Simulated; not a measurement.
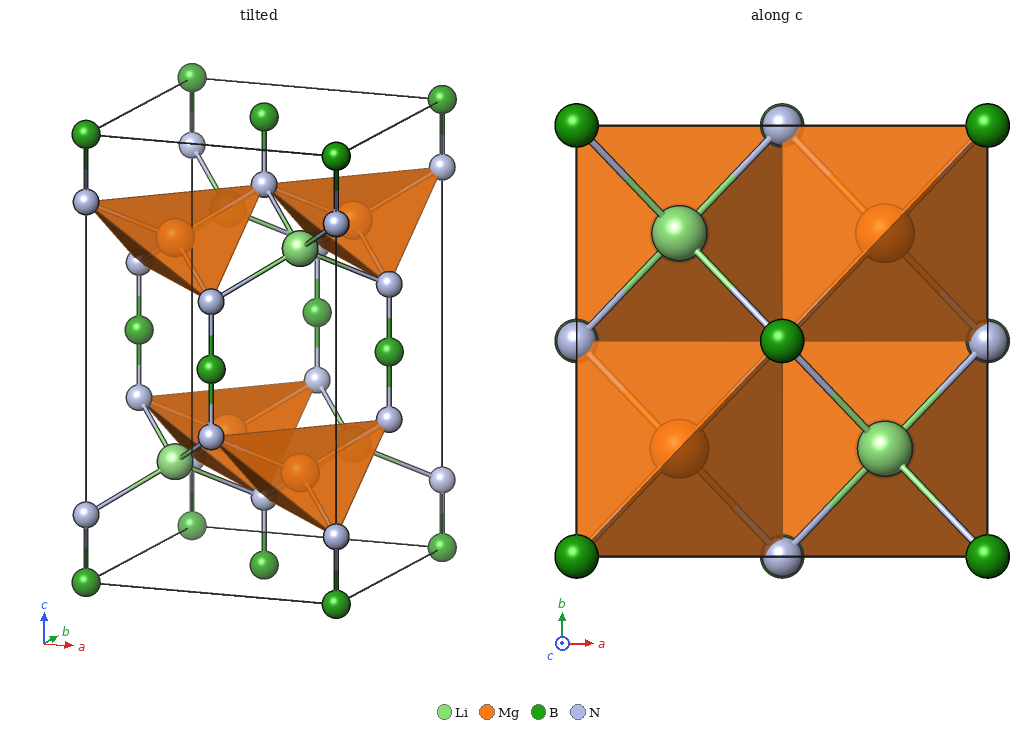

Polyhedral drawing of the structure, looking slightly off an axis and along the c axis. The outline marks the conventional unit cell.

LiMgBN2, space group F222 (No. 22), a = 5.206 Å, b = 5.457 Å, c = 8.857 Å, α = 90.00°, β = 90.00°, γ = 90.00°. The initial geometry was a structure listed in the Materials Project. The cell was then strained or its atoms displaced on purpose. It went into a calculation with the program.

This one geometry was computed with an electronic-structure code (DFT, plane waves, PAW) at three levels of theory: PBE, r2SCAN and HSE06. It was relaxed with r2SCAN and then strained.

### Which level gives the highest pressure at this volume, and what does that say about its equilibrium volume?

Highest: PBE (2.4 GPa), which points to the largest equilibrium volume. Lowest, with the smallest volume: r2SCAN (0.0 GPa) and HSE06 (-0.2 GPa). Levels within 0.5 GPa of each other can't be told apart.

### How does the band gap change with the level of theory?

PBE: a gap of 2.59 eV, indirect; r2SCAN: a gap of 2.86 eV, indirect; HSE06: a gap of 3.71 eV, indirect.

### Collect the results in a table.

| level | cutoff (eV) | k-mesh of the run's cell | gap (eV) | pressure (GPa) |
| --- | --- | --- | --- | --- |
| PBE | 420 | 10×10×10 | 2.59 | 2.4 |
| r2SCAN | 500 | 10×10×10 | 2.86 | 0.0 |
| HSE06 | 420 | 6×6×6 | 3.71 | -0.2 |

Gaps are taken on the k-mesh, the band path or extra points of each run.

Wall times with 5 atoms in the input: PBE single point, 6.4 s; r2SCAN single point, 18 s; HSE06 single point, 71 s. They ran on 4 threads of Arm Neoverse V2. Launch command: `dft run input.yaml --threads 4 --pin off --max-ram 4608MiB --backend cpu --events-out ev --progress --plain --runs-dir out`. Each time covers all that its run computed. The hosts were shared, so the times are rough. The program was a development build.
